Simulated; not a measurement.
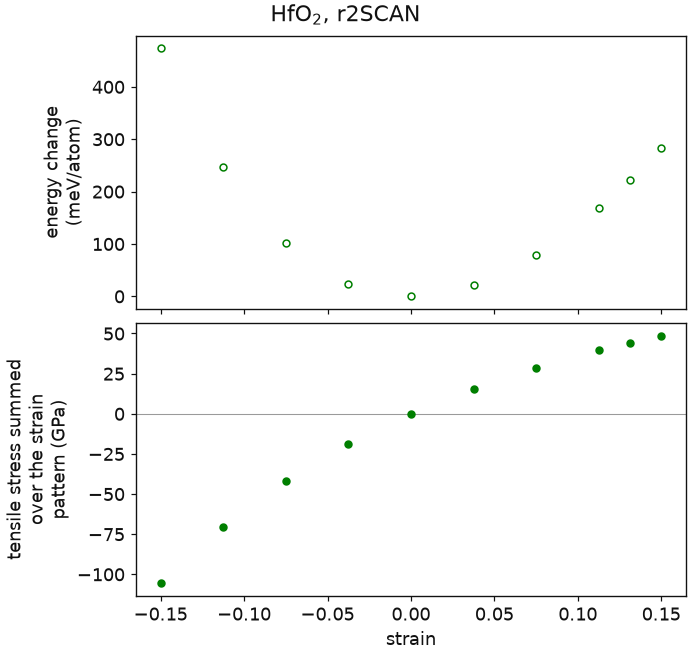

The picture above shows the energy change and tensile stress summed over the strain pattern against strain for HfO₂, space group P4_2/nmc (No. 137).

Cell as given: a = 3.577 Å, b = 3.577 Å, c = 5.203 Å, α = 90.00°, β = 90.00°, γ = 90.00°; 6 atoms.

Computed with an electronic-structure code: homogeneous strain of a crystal along one Voigt pattern with engineering shear, fractional coordinates fixed, by plane-wave density functional theory with PAW datasets, free energies less that of the undisturbed cell; scalar-relativistic. Level: r2SCAN, no spin polarisation.

```
       setting                                                          value
   wave cutoff                                                         500 eV
        k mesh                                                          6×6×6
   occupations                                                       Gaussian
smearing width                                                        0.05 eV
       k shift                                         (0, 0, 0) (mesh steps)
         start                                                        relaxed
strain pattern  (0, 0, 1, 0, 0, 0) (xx yy zz yz xz xy with engineering shear)
```

The numbers behind the figure:

```
 strain  energy change (meV/atom)  tensile stress summed over the strain pattern (GPa)
-0.1500                       473                                                 -106
-0.1125                       246                                                  -70
-0.0750                       102                                                  -42
-0.0375                        24                                                  -19
 0.0000                         0                                                    0
 0.0375                        21                                                   16
 0.0750                        79                                                   29
 0.1125                       168                                                   40
 0.1312                       223                                                   44
 0.1500                       283                                                   49
```

Cost: 10 of the runs behind this (r2SCAN single point; inputs of 6 atoms) took 12 to 33 s of wall time each (median 28 s), on 1 to 2 threads of Intel Xeon Platinum 8259CL (Skylake/Cascade Lake) or Intel Xeon at 2.5 GHz (Skylake/Cascade Lake). Launch command of the longest: `dft run input.yaml --threads 1 --pin off --max-ram 2560MiB --backend cpu --events-out ev --progress --plain --runs-dir out`. The hosts were shared, so the times are rough. The program was a development build.
